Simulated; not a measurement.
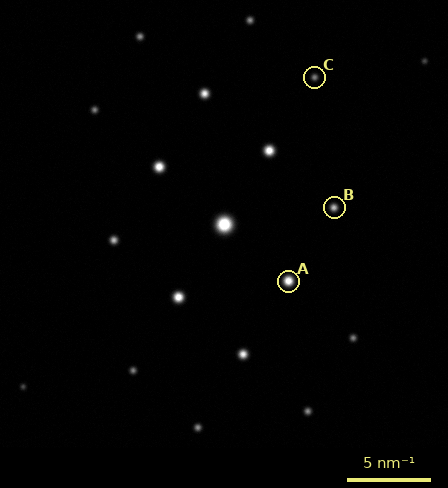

Simulated selected-area electron diffraction pattern (200 kV, kinematic approximation, thin crystal, B = 1 Å² for all atoms). The zone axis points towards the electron source and the pattern is seen from the source side.

Crystal: Co, space group P6_3/mmc (No. 194), a = 2.519 Å, c = 4.091 Å (hexagonal axes). Structure: the input geometry of an electronic-structure calculation (not necessarily at equilibrium).

Spot A is indexed -1 1 1 and spot B -1 0 2.

### Index the other marked spot.

C = −2A + 2B = 0 -2 2 (d = 0.962 Å).

### Give [uvw].

The cross product of A and B is parallel to [211]; every spot obeys hu + kv + lw = 0.

### What are the spacings of A and B and the angle between them?

d(A) = 1.925 Å, d(B) = 1.492 Å, and the angle is 49.8°.

Cost: the run behind this (4 atoms in its input) took 9.6 s of wall time on 2 threads of Intel Xeon 6975P-C (Granite Rapids), with a peak memory of 0.64 GiB. The host was shared with other jobs. The program was a development build.
